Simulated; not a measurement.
# CsCl: 6 runs along one coordinate

System: CsCl (P4mm, 8 atoms in the cell).
Method: DFT r2SCAN, scalar-relativistic, plane waves, PAW, no spin polarisation.

The 6 runs differ only in the geometry, by a shift of atoms along one path in a fixed cell. The shift s is measured from run 4: Cs1 moves along the Cartesian direction (0.00, 0.00, 1.00). The structure derives from an entry of the Crystallography Open Database.

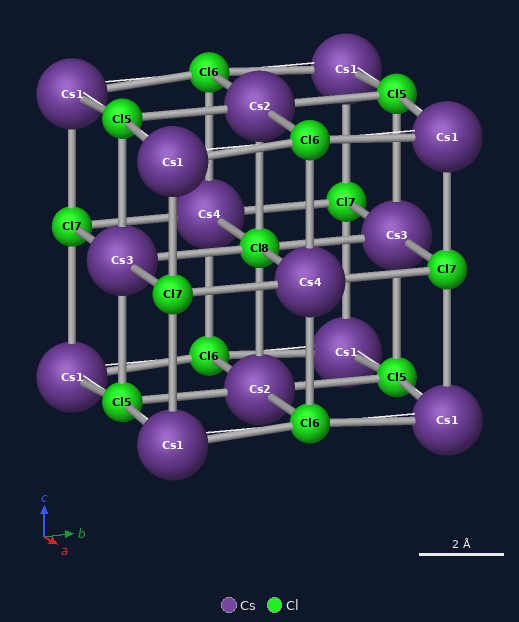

Figure 1. The structure of run 4 (ball-and-stick view of the cell of the calculation, seen slightly off an axis; atoms are numbered from 1 in the order of the input).

**Input of run 4**
```yaml
crystal:
  lattice:
    - [7.0138757757, 0.0, 0.0]
    - [0.0, -7.0138757757, 0.0]
    - [0.0, 0.0, -7.0138757757]
  atoms:
    - { symbol: Cs, position: [0.0, 0.0, -0.0320792679] }
    - { symbol: Cs, position: [0.5, 0.5, 0.0] }
    - { symbol: Cs, position: [0.5, 0.0, 0.5] }
    - { symbol: Cs, position: [0.0, 0.5, 0.5] }
    - { symbol: Cl, position: [0.5, 0.0, 0.0] }
    - { symbol: Cl, position: [0.0, 0.5, 0.0] }
    - { symbol: Cl, position: [0.0, 0.0, 0.5] }
    - { symbol: Cl, position: [0.5, 0.5, 0.5] }
basis:
  ecutwfc: 500
kpoints:
  mp_grid: { grid: [4, 4, 4] }
hamiltonian:
  xc: r2scan
scf:
  occupations: { method: gaussian, width: 0.05 }
output:
  forces: true
  stress: true
  eigenvalues: true
```

Lattice vectors (Å) and fractional positions of run 4:
```
   7.013876    0.000000    0.000000
   0.000000   -7.013876    0.000000
   0.000000    0.000000   -7.013876
Cs  0.000000  0.000000 -0.032079
Cs  0.500000  0.500000  0.000000
Cs  0.500000  0.000000  0.500000
Cs  0.000000  0.500000  0.500000
Cl  0.500000  0.000000  0.000000
Cl  0.000000  0.500000  0.000000
Cl  0.000000  0.000000  0.500000
Cl  0.500000  0.500000  0.500000
```

Run 5 differs from it as follows:
```diff
-    - { symbol: Cs, position: [0.0, 0.0, -0.0320792679] }
+    - { symbol: Cs, position: [0.0, 0.0, -0.0427723572] }
```

**Results, with one run withheld**

| run | shift s of Cs1 (Å) | free energy per atom, from the lowest run given (meV) | pressure (GPa) | gap on the mesh (eV) | force along the path (eV/Å) |
| --- | --- | --- | --- | --- | --- |
| 1 | −0.6750 | 21.20 | 0.22 | 5.43 | 0.927 |
| 2 | −0.3750 | 1.50 | −0.02 | 5.47 | 0.218 |
| 3 | −0.1500 | 0.00 | −0.04 | 5.47 | −0.105 |
| 4 | 0.0000 | 4.14 | 0.02 | 5.47 | −0.347 |
| 5 | 0.0750 | ? | ? | ? | ? |
| 6 | 0.1500 | 13.65 | 0.13 | 5.45 | −0.691 |

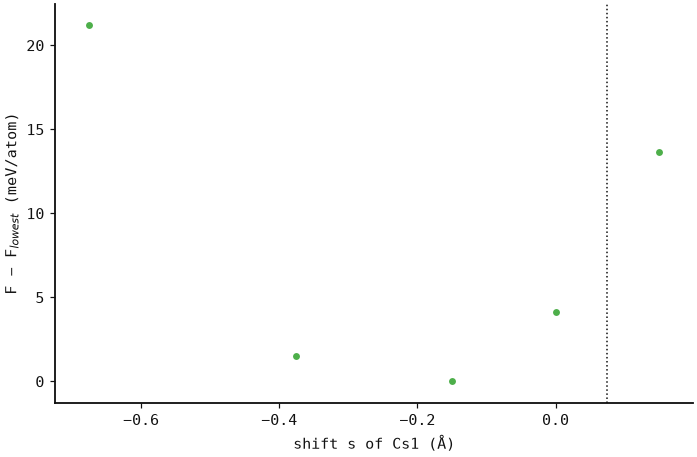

Figure 2. Free energy per atom of the runs given; the dotted line marks run 5.

What should run 5 give?

A cubic polynomial in the coordinate, fitted to the 5 runs given, misses them by at most 0.26 meV per atom. With x = s + 0.2100, it reads F = −0.80868 + 2.8957 x + 105.14 x² − 6.016 x³ (meV per atom). At run 5 it gives 8.42 meV per atom, and the run itself gives 8.09. The slope of the fit gives a force −dF/ds of −0.491 eV/Å along the path (summed over the atoms that move), and the printed forces give −0.502 eV/Å. The fit has its minimum at s = −0.2238 Å. The gap on the mesh lies between 5.43 eV (run 1) and 5.47 eV (run 3); run 5 has 5.46 eV. These are gaps of this functional on this mesh, which can miss the band edges; they aren't the measured gap.

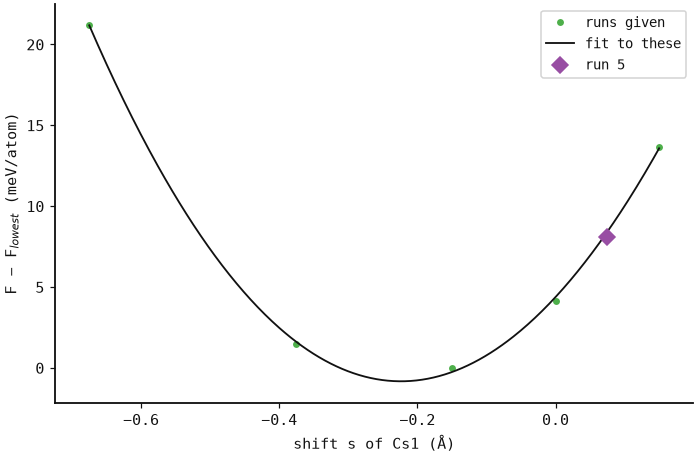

Figure 3. The fit and the withheld run.

**Output, shortened to warnings, some set-up lines, iterations and results (run 5)**
```
Basis set: ecut = 500 eV, 8733 PW (Γ), exchange–correlation on 216×216×216 points (64 copies of the dense FFT grid, shifted against one another)
Symmetry: 8 space group operations
k-points: 18 of 64 (time reversal used)
Initial density: superposition of atomic densities (neutral atoms: chi_scale 0, normalization atom), corrected by the library's trained network
[...]
SCF iter   1: F=—  HF=-27095.566882 eV  |F-HF|=—  |Δ(HF+E_count)|=         —  Δρ=3.37e-3  dr2=2.85e-2  dr2_τ=5.16e-3  ethr=1.77e-3  ⟨swp⟩=11.6  Hψ=3836  notcnv=0
SCF iter   2: F=—  HF=-27095.654381 eV  |F-HF|=—  |Δ(HF+E_count)|=   8.75e-2  Δρ=1.64e-3  dr2=6.88e-3  dr2_τ=3.22e-4  ethr=4.46e-5  ⟨swp⟩=3.1  Hψ=1602  notcnv=0  defer=60
SCF iter   3: F=—  HF=-27095.653000 eV  |F-HF|=—  |Δ(HF+E_count)|=   1.38e-3  Δρ=3.42e-4  dr2=2.60e-4  dr2_τ=1.16e-4  ethr=1.08e-5  ⟨swp⟩=2.0  Hψ=1320  notcnv=0  defer=60
SCF iter   4: F=—  HF=-27095.653102 eV  |F-HF|=—  |Δ(HF+E_count)|=   1.02e-4  Δρ=1.12e-4  dr2=2.93e-5  dr2_τ=3.37e-6  ethr=4.06e-7  ⟨swp⟩=2.3  Hψ=1188  notcnv=0  defer=60
SCF iter   5: F=—  HF=-27095.653301 eV  |F-HF|=—  |Δ(HF+E_count)|=   2.00e-4  Δρ=1.06e-5  dr2=4.71e-7  dr2_τ=4.50e-8  ethr=4.58e-8  ⟨swp⟩=2.0  Hψ=1124  notcnv=0  defer=60
SCF iter   6: F=-27095.653302 eV  HF=-27095.653302 eV  |F-HF|=7.30e-9  |Δ(HF+E_count)|=   7.49e-7  Δρ=2.60e-6  dr2=3.68e-8  dr2_τ=3.40e-9  ethr=1.56e-10  ⟨swp⟩=12.5  Hψ=3868  …
SCF 1 converged in 6 iterations: F = -27095.653302 eV  dr2 = 3.68e-8
SCF converged after 6 iterations
Free energy (F): -27095.653302 eV
Harris-Foulkes:  -27095.653302 eV  (|F-HF|=7.30e-9)
Internal energy: -27095.653302 eV  (E = F + TS)
E sigma→0 (E₀):  -27095.653302 eV
Fermi energy:    3.487314 eV
--- Per-component energies (eV) ---
  E_band       = -354.057570
  E_kinetic    = 1216.179853
  E_local      = -2148.574909  (includes V_loc(G=0)·N_el)
  E_nonlocal   = 229.920831
  E_hartree    = 724.484333
  E_xc         = -1070.945578
  E_vxc        = -1096.641985  (∫ρ·V_xc dr)
  E_paw        = -23039.185541  (= ΣΔE_a)
  E_vpaw       = -60.145670  (= ΣTr[D̂ρ^β])
  E_aug_tail   = 0.000147  (compensation charges beyond the density's cutoff)
  E_vtau       = 56.238486  (kinetic-family band-sum trace: ∫τ·v_τ [+ j·A + Jᵃ·Aᵃ] dr)
  E_ewald      = -3007.186328
  E_core_change = -0.346110  (= ΣΔE_core)
  E_smearing   = -0.000000  (= −TS)
  E_closure    = -0.000000  (closes the sum)
  Σ components = -27095.653302   (vs F -27095.653302, Δ=0.00e0)
--- Forces (eV/Å), atoms counted from 1 ---
  atom   1  Cs    -0.00000000     0.00000000    -0.50156394
  atom   2  Cs     0.00000000     0.00000000    -0.02305763
  atom   3  Cs     0.00000000     0.00000000     0.06573229
  atom   4  Cs    -0.00000000     0.00000000     0.06573229
  atom   5  Cl    -0.00000000     0.00000000     0.02806544
  atom   6  Cl     0.00000000     0.00000000     0.02806544
  atom   7  Cl     0.00000000     0.00000000     0.35412432
  atom   8  Cl    -0.00000000     0.00000000    -0.01710945
  max |Σ_I F_I| component: 1.12e-5 eV/Å
--- Stress (GPa, compression-positive) ---
       -0.055725       0.000000       0.000000
        0.000000      -0.055725       0.000000
        0.000000       0.000000       0.305104
  P = ⅓ Tr σ = 0.0646 GPa (0.646 kbar)
```

Run times: 6 timed runs behind this (r2SCAN single point; inputs of 8 atoms) took 48 to 50 s of wall time each (median 49 s), on one thread (processor not recorded). The program was a development build.
